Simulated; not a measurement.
The input:

```
crystal:
  lattice:
    - [6.4533139384, 0.0, 0.0]
    - [0.0, 6.4533139384, 0.0]
    - [0.0, 0.0, 4.1998749206]
  atoms:
    - { symbol: Ca, position: [0.5, 0.5, 0.5] }
    - { symbol: Ca, position: [0.0, 0.0, 0.0] }
    - { symbol: Cl, position: [0.6963139728, 0.6963139728, 0.0] }
    - { symbol: Cl, position: [0.8036860272, 0.1963139728, 0.5] }
    - { symbol: Cl, position: [0.3036860272, 0.3036860272, 0.0] }
    - { symbol: Cl, position: [0.1963139728, 0.8036860272, 0.5] }
basis:
  ecutwfc: 420
kpoints:
  mp_grid: { grid: [4, 4, 6] }
  band_path:
    path:
      - [[0.0, 0.0, 0.0], [0.0, 0.5, 0.0], [0.5, 0.5, 0.0], [0.0, 0.0, 0.0], [0.0, 0.0, 0.5], [0.0, 0.5, 0.5], [0.5, 0.5, 0.5], [0.0, 0.0, 0.5]]
      - [[0.0, 0.5, 0.0], [0.0, 0.5, 0.5]]
      - [[0.5, 0.5, 0.0], [0.5, 0.5, 0.5]]
    npoints: 14
hamiltonian:
  xc: pbe
scf:
  occupations: { method: gaussian, width: 0.02 }
output:
  forces: true
  stress: true
  eigenvalues: true
  populations: true
  dos: { projected: true, de: 0.02, nscf_kmesh: { grid: [6, 6, 9] } }
  bader: true
```

What will the density of states look like?

There is a gap; over the k points computed it is 5.33 eV. By projected weight, the top eV of the valence band is Cl 3p almost alone. The upper group of valence states starts about 2.6 eV under the valence-band top (which lies at −2.7 eV on this axis), with a gap beneath it; it holds about 24 electrons a cell.

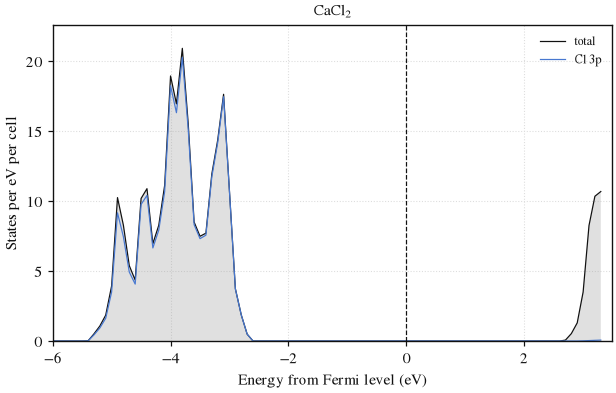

Density of states. Energies are counted from the Fermi level. The partial curves are projected on Löwdin-orthogonalised atomic shells; they sum to less than the total at higher energies, where shells without a projector contribute.

Run time: the PBE single point behind this (6 atoms in its input) needed 82 s of wall time on one thread (processor not recorded). The program was a development build.
